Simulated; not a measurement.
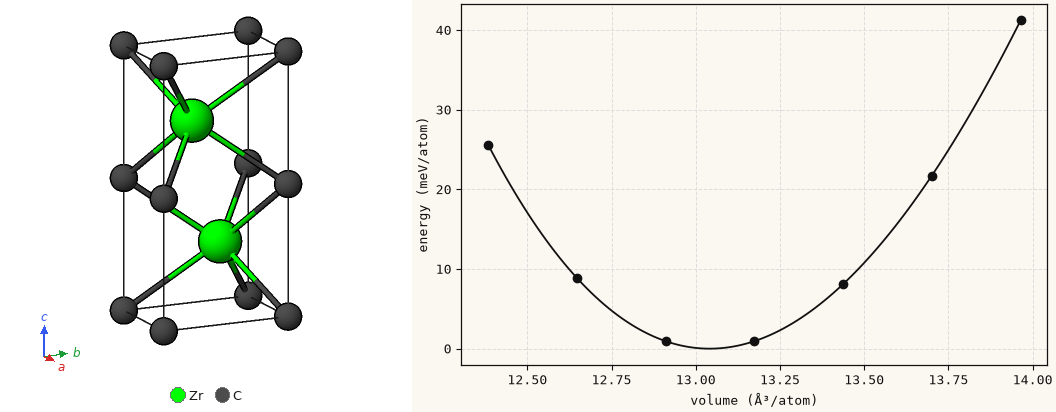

Plotted: energy against volume for ZrC, space group P6_3/mmc (No. 194). The conventional cell is drawn beside the plot.

Structure:
```
Zr C
1.0
     3.39148    0.00000    0.00000
    -1.69574    2.93710    0.00000
     0.00000    0.00000    5.29005
Zr C
2 2
Direct
  0.66667 0.33333 0.75000
  0.33333 0.66667 0.25000
  0.00000 0.00000 0.50000
  0.00000 0.00000 0.00000
```

Computed with an electronic-structure code: plane-wave DFT, no spin polarisation; energies at scaled volumes of the given cell, shape and fractions fixed, counted from the fit's minimum, third-order Birch-Murnaghan fit. Level: r2SCAN.

k mesh 9×9×5; occupations Fermi–Dirac; smearing width 0.05 eV; potentials built-in PAW; wave cutoff 500 eV; density cutoff 2000 eV.

This calculation gives: equilibrium volume 13.04 Å³/atom and bulk modulus 227 GPa.

Now the level changes from r2SCAN to LDA. The second calculation uses wave cutoff 420.0 eV. How do these quantities change?

The equilibrium volume falls from 13.04 to 12.48 Å³/atom (−4.3 %) and the bulk modulus rises from 227 to 245 GPa (+7.9 %).

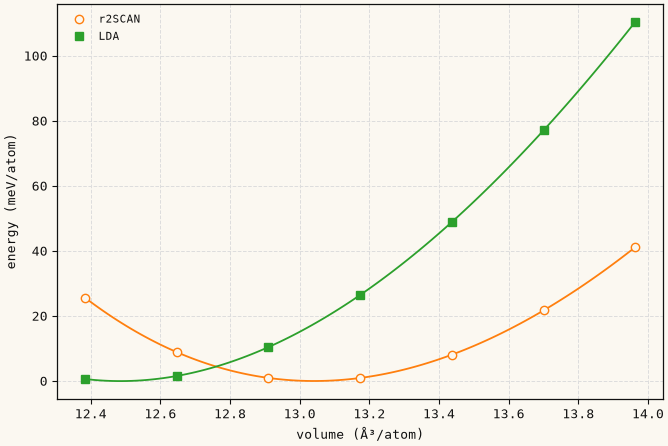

The two results together.

For both, limits of the calculation: the atomic fractions, and in a volume scan the shape, are frozen while scaling, which makes layered, chain and framework solids too stiff.

V0 and the bulk modulus come from third-order Birch–Murnaghan fits.

Wall-clock times with 4 atoms in the input: LDA single point (7 runs), 0.98 to 1.4 s each; r2SCAN single point (7 runs), 1.5 to 2 s each; LDA equation of state, 7.8 s; r2SCAN equation of state, 12 s. They ran on 2 threads of AMD EPYC 7R13 (Zen 3) or Intel Xeon 6975P-C (Granite Rapids). The times give a sense of scale, and aren't a controlled comparison. The hosts were shared with other jobs. The program was a development build.
